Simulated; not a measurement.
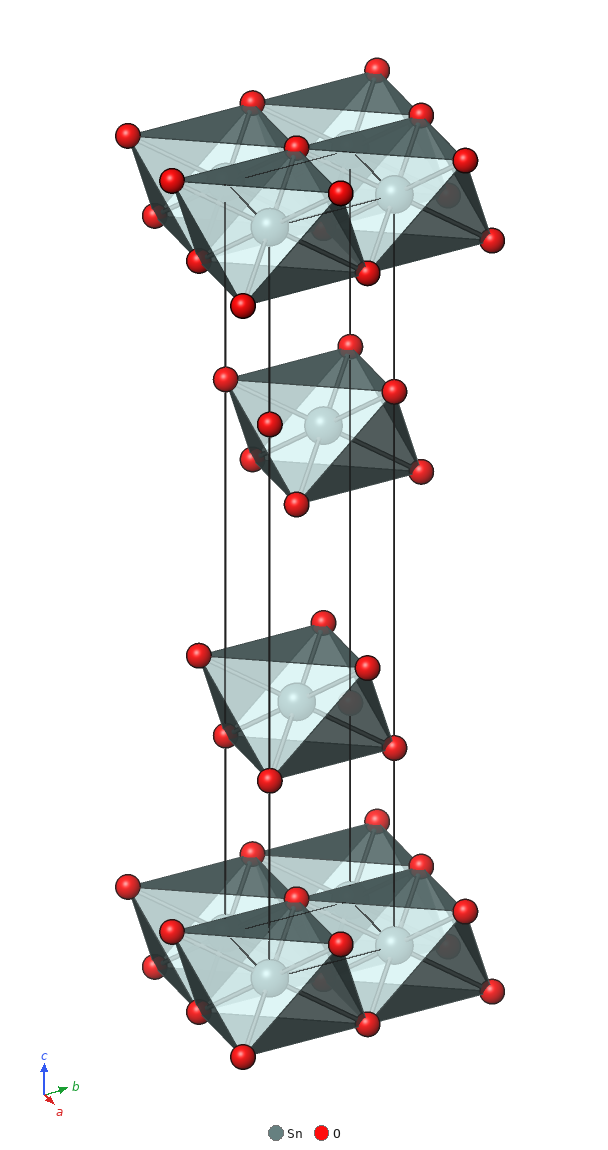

The figure gives a polyhedral picture of the atoms, viewed slightly off an axis. Thin lines show the conventional unit cell, with boundary atoms drawn in all their periodic places. Some atoms of the next cells are drawn as well.

SnO₂, space group R-3m (No. 166), a = 3.40 Å, b = 3.40 Å, c = 15.12 Å, α = 90.00°, β = 90.00°, γ = 120.00°.

Method used: unnamed code, DFT r2SCAN, scalar-relativistic, plane waves, PAW. It ran with an energy cutoff of 500 eV, k-points about 0.18 Å⁻¹ apart, Gaussian smearing of 0.05 eV, no spin polarisation.

### Metal or not?

A semiconductor at this level, with a gap of 1.53 eV on the k-mesh (the true edges may lie between mesh points, so the gap can be somewhat smaller).

### Would the cell expand or shrink if it could?

The computed pressure is -20.8 GPa (stretched: it would shrink). The stress isn't hydrostatic: its largest component is 24.3 GPa in size.

Starting structure: a structure listed in the Materials Project. The cell was then strained or its atoms displaced on purpose. It was the input of a calculation with the program.

At this level of theory the cell isn't at rest (stretched, at -21 GPa and forces up to 1.8 eV/Å), so its distances can differ from those at equilibrium, the more so the softer the solid.

The r2SCAN single point behind this (3 atoms in its input) took 20 s on one thread of Intel Xeon Platinum 8259CL (Skylake/Cascade Lake), with a peak memory of 0.6 GiB. Launch command: `dft run input.yaml --threads 1 --pin off --max-ram 2560MiB --backend cpu --events-out ev --progress --plain --runs-dir out`. The host was shared, so the time is rough. The program was a development build.
